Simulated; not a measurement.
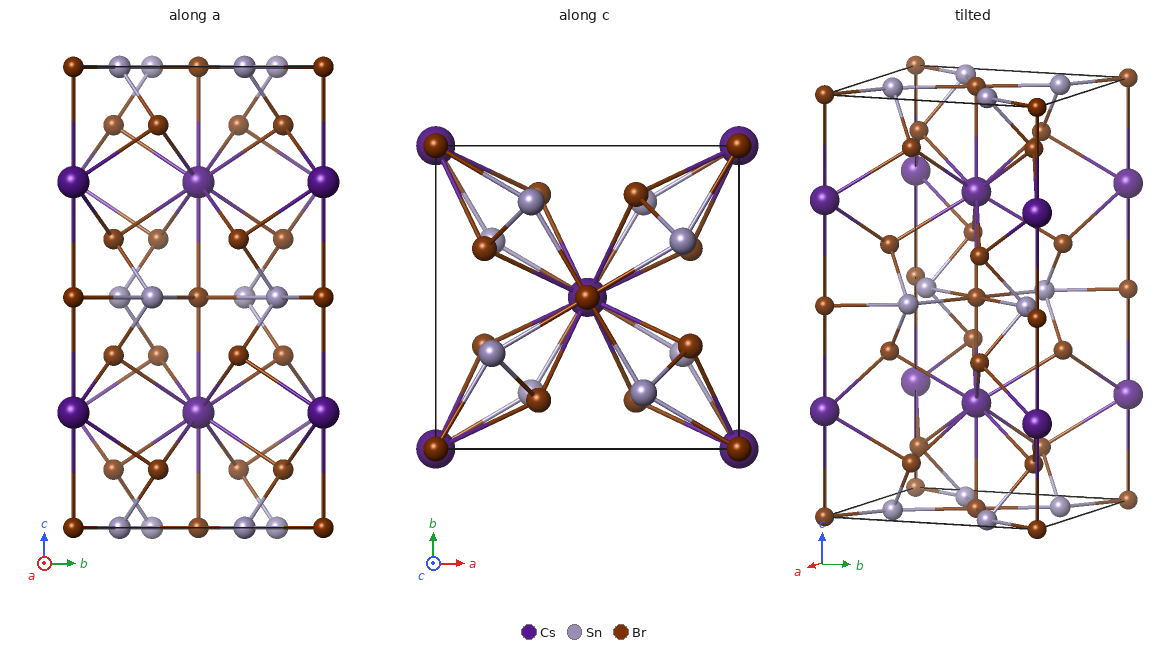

Drawn in the ball-and-stick manner and seen along the a axis, along the c axis and slightly off an axis. The parallelepiped is the conventional unit cell.

Pairs joined by sticks: Br–Cs up to 4.73 Å, Br–Sn up to 3.37 Å (cut-off distances).

The composition is CsSn2Br5.

Which atoms are bonded to Sn?

Each Sn has four Br.

Describe the environment of the Cs atoms.

Each Cs has ten Br.

How far does the bonding extend?

With all bonds counted the structure is a three-dimensional framework. Leaving out the bonds to Cs, what remains is Sn2Br5 layers parallel to (001).

It derives from a structure listed in the Materials Project. Earlier steps of the study may have refined or changed the cell and positions. An electronic-structure calculation with the program was run on it.

Timing: the run behind this (16 atoms in its input) took 51 s of wall time on one thread of Intel Xeon 6975P-C (Granite Rapids). The host was shared with other jobs. The program was a development build.
